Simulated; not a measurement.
System: ScF3.

Input

```
crystal:
  lattice:
    - [4.01245, 0.0, 0.0]
    - [0.0, 4.01245, 0.0]
    - [0.0, 0.0, 3.4105825]
  atoms:
    - { symbol: Sc, position: [0.0, 0.0, 0.0] }
    - { symbol: F, position: [0.5, 0.0, 0.0] }
    - { symbol: F, position: [0.0, 0.5, 0.0] }
    - { symbol: F, position: [0.0, 0.0, 0.5] }
basis:
  ecutwfc: 500
kpoints:
  mp_grid: { grid: [6, 6, 6] }
hamiltonian:
  xc: r2scan
scf:
  occupations: { method: gaussian, width: 0.05 }
output:
  forces: true
  stress: true
  eigenvalues: true
  write_density: true
  write_potential: true
  elf: true
  volumetric_format: npy
```

Command:

```sh
dft run input.yaml --threads 1 --pin off --max-ram 2560MiB --backend cpu --events-out ev --progress --plain --runs-dir out
```

Below, planes, directions and counts refer to the conventional cell (a = 4.01 Å, b = 4.01 Å, c = 3.41 Å, α = 90.00°, β = 90.00°, γ = 90.00°).

Space group P4/mmm; changed on purpose from its base cell (strain -0.1500 x Voigt [0, 0, 1, 0, 0, 0], atoms carried along); computed pressure about 35 GPa in this cell.

Method: DFT r2SCAN, scalar-relativistic, plane waves, PAW.

What can the converged valence pseudo-density and electron localisation function tell about the bonding?

Sc–F (1.71 Å): the density is about 1.3 e/Å³ at the midpoint; the ELF peaks at about 0.80 in the valence shell of F, 0.5 Å from its nucleus, and drops to about 0.20 between the two atoms; no shared electron pair shows on this line.

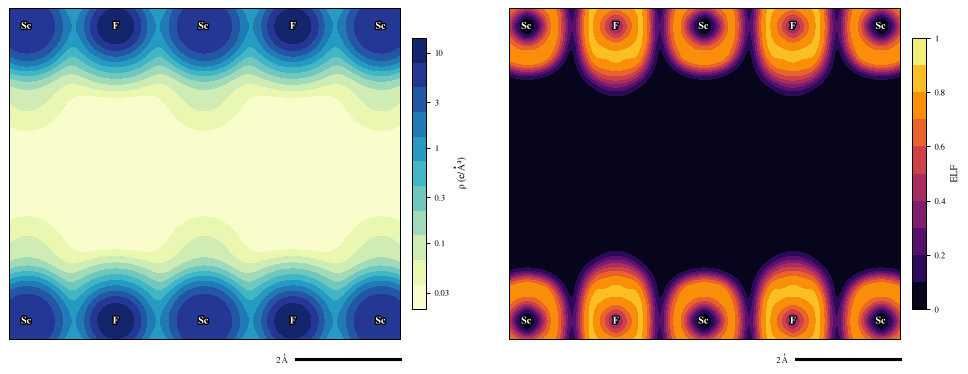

Computed valence pseudo-density and electron localisation function on the (11̄0) plane of the conventional cell, in this order. 

Core electrons are frozen (PAW), and the valence fields are smoothed inside the atomic spheres.

Run time: the r2SCAN single point behind this (4 atoms in its input) needed 15 s of wall time on one thread of Arm Neoverse N1, with a peak memory of 0.42 GiB. The host was shared with other jobs. The program was a development build.
